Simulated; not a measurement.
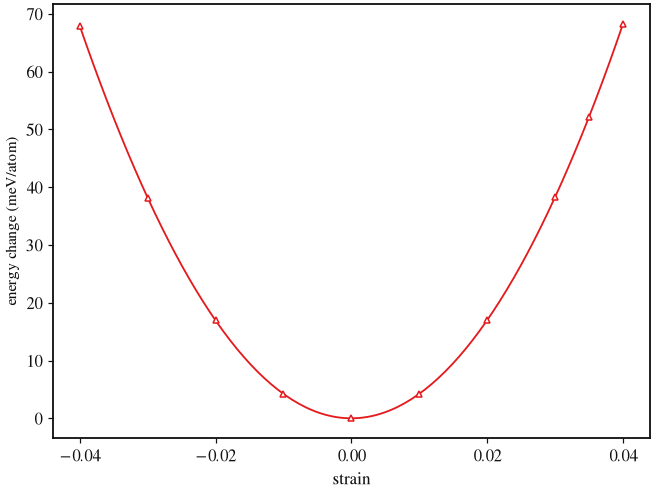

The figure shows the energy change against strain.

Computed with an electronic-structure code: homogeneous strain of a crystal along one Voigt pattern with engineering shear, fractional coordinates fixed, by plane-wave density functional theory with PAW datasets, free energies less that of the undisturbed cell, pressure positive in compression; scalar-relativistic. Level: PBE, no spin polarisation.

Question: For which of these solids was it computed?
A. SnSe, Pnma (No. 62), 28.3 Å³/atom, strain pattern [1, 0, 0, 0, 0, 0]
B. Pd, Fm-3m (No. 225), 14.7 Å³/atom, strain pattern [0, 0, 0, 0, 0, 1]
C. BN, P6_3/mmc (No. 194), 9.0 Å³/atom, strain pattern [1, -1, 0, 0, 0, 0]

Answer: C, BN: energy change from 0.00 meV/atom to 68.23 meV/atom. The others give: Pd, energy change from 0.00 meV/atom to 42.39 meV/atom; SnSe, energy change from 0.00 meV/atom to 41.01 meV/atom.

For BN, limits of the calculation: reference crystal is not relaxed.

For Pd, limits of the calculation: reference crystal is not relaxed.

Time and hardware: 29 of the runs behind this (PBE single point) took 1.6 to 39 s of wall time each (median 13 s), on 1 to 2 threads of AMD EPYC 7R43 (Zen 3) or Arm Neoverse V1. The hosts were shared with other jobs. The program was a development build.
